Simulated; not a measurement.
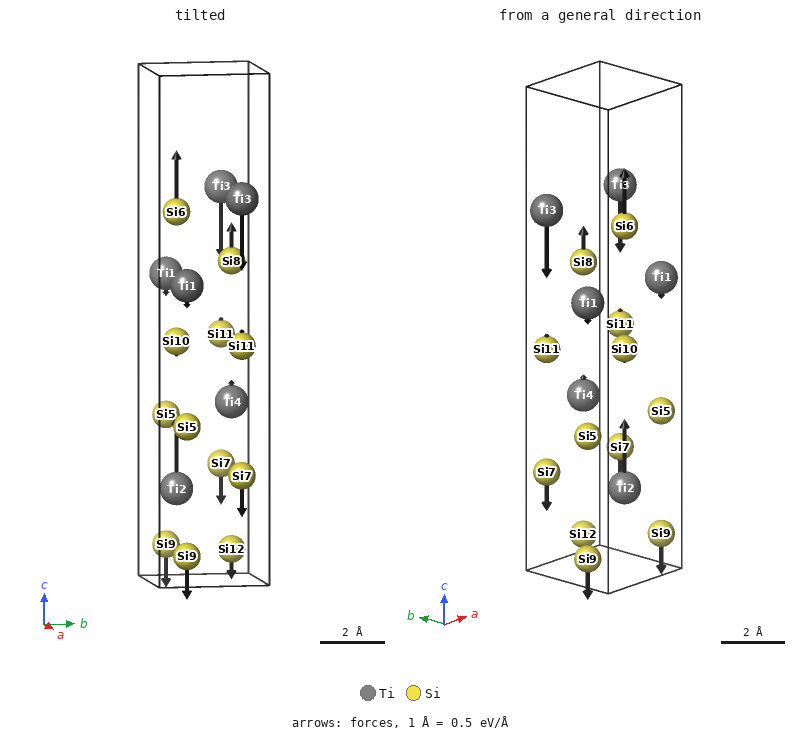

Spheres-only representation of a periodic structure, projected slightly off an axis and from a general direction. The edges of the simulation cell are marked. The arrows are the computed forces on the atoms.

System: TiSi2. Method used: unnamed code, DFT PBEsol, scalar-relativistic, plane waves, PAW. It ran with plane-wave cutoff 420 eV, 13×13×4 k-mesh, Gaussian smearing of 0.15 eV, no spin polarisation.

**Is the structure at a minimum of the energy?**

No. The atoms still feel forces of up to about 0.91 eV/Å, far above a usual threshold of 0.01 to 0.03 eV/Å.

The structure was taken from a structure listed in the Materials Project. The crystal was then opened or pressed together across a cut. It was the input of a calculation with the program.

Time and hardware: a run of the PBEsol single point behind this (12 atoms in its input) took 1.9 min (wall time) on 2 threads of Arm Neoverse V2, with a peak memory of 1.2 GiB. The host was shared, so the time is rough. The program was a development build.
